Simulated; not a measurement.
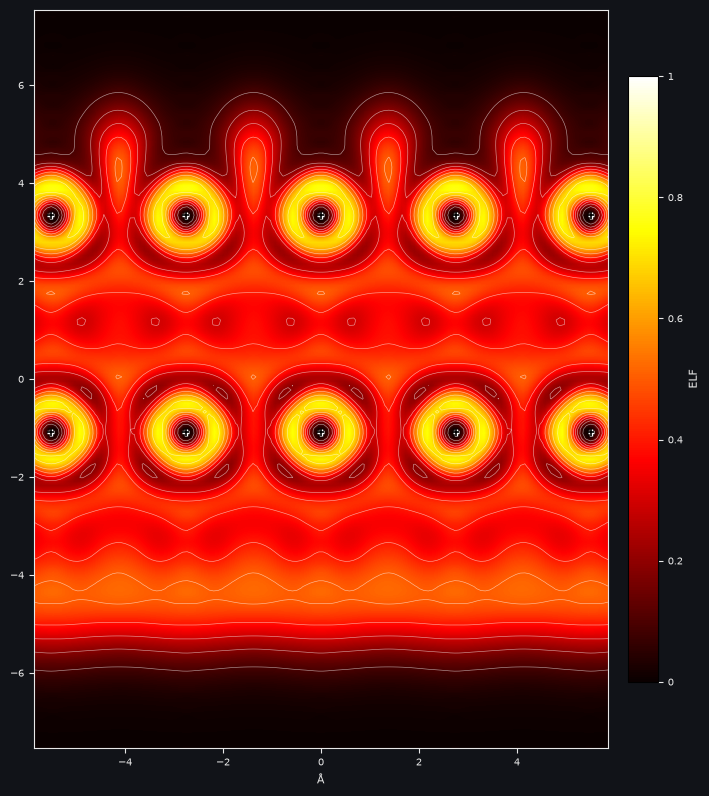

The electron localisation function on a plane through atoms (crosses mark nuclei in the plane).

Computed with DFT PBE, scalar-relativistic, plane waves, PAW.

Candidates:
A. In$_{2}$O$_{3}$, a = 8.91 Å, b = 8.91 Å, c = 8.91 Å, α = 109.47°, β = 109.47°, γ = 109.47°. Space group Ia-3.
B. W (slab), a = 5.51 Å, b = 5.51 Å, c = 23.75 Å, α = 90.00°, β = 90.00°, γ = 109.47°. Relaxed with some atoms or directions held in place (force components of up to 0.6 eV/Å remain).

Which system is this?

Candidate B: W on the (100) plane of the calculation cell, a cut from vacuum to vacuum, which holds W. W–W (2.76 Å): the ELF is about 0.40 at the midpoint.

Timing: of two timed runs behind this, the shorter took 57 s of wall time and the longer 3.1 min, on 4 to 8 threads of Intel Xeon Gold 6455B (Sapphire Rapids) or Intel Xeon at 2.7 GHz. Shared hosts; development build.
